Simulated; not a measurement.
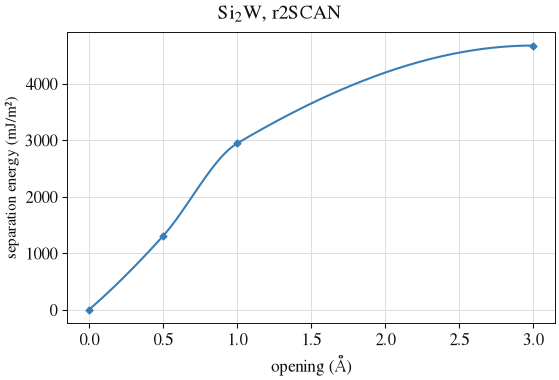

The figure shows the separation energy against opening for Si₂W, space group P6_222 (No. 180).

Starting cell:
```xyz
18
Lattice="-4.5797 0.0000 0.0000 -2.2898 -3.9661 0.0000 0.0000 0.0000 13.2183" Properties=species:S:1:pos:R:3 pbc="T T T"
Si   -4.5797   -1.2977    1.1017
Si   -4.5797   -1.2977    7.7109
Si   -3.4559   -0.6488    3.3048
Si   -3.4559   -0.6488    9.9140
Si   -1.1238   -0.6488   12.1170
Si   -1.1238   -0.6488    5.5078
Si   -2.2898   -2.6684    1.1017
Si   -2.2898   -2.6684    7.7109
Si   -3.4137   -3.3173    3.3048
Si   -3.4137   -3.3173    9.9140
Si   -5.7457   -3.3173   12.1170
Si   -5.7457   -3.3173    5.5078
W    -3.4348   -1.9831   12.1170
W    -3.4348   -1.9831    5.5078
W    -5.7246   -1.9831    3.3048
W    -5.7246   -1.9831    9.9140
W    -4.5797   -3.9661    1.1017
W    -4.5797   -3.9661    7.7109
```

Method: rigid opening of a crystal across a plane by lengthening cell vector c along the normal, one cut a cell, unrelaxed, by plane-wave density functional theory with PAW datasets, free energies less that of the undisturbed cell; scalar-relativistic. Level: r2SCAN, no spin polarisation.

- wave cutoff: 500 eV
- k mesh: 8×8×3
- occupations: Gaussian
- smearing width: 0.03 eV
- k shift: (0, 0, 0) (mesh steps)
- start: relaxed
- height of the cut: 0 (fraction of cell vector c)

From this curve and the settings, what does the calculation give for the traction and gap on the k mesh at the same points?

The traction goes from −0.01 GPa at opening 0.0 Å to 1.46 GPa at 3.0 Å, not monotonically, with a high of 36.89 GPa at 0.5 Å. The gap on the k mesh is zero at opening 0.5 Å, 1.0 Å and 3.0 Å and open elsewhere, at most 0.125 eV at 0.0 Å.

```csv
opening (Å),traction (GPa),gap on the k mesh (eV)
0.0,-0.01,0.125
0.5,36.89,0.000
1.0,26.60,0.000
3.0,1.46,0.000
```

Limits of the calculation: narrow smearing for a metal; odd k mesh can miss points on the zone edge.

Time and hardware: 4 of the runs behind this (r2SCAN single point; inputs of 18 atoms) took 35 s to 2 min of wall time each, on 2 threads of Arm Neoverse V2. Launch command: `dft run input.yaml --threads 2 --pin off --max-ram 5120MiB --backend cpu --events-out ev --progress --plain --runs-dir out`. The hosts were shared, so the times are rough. The program was a development build.
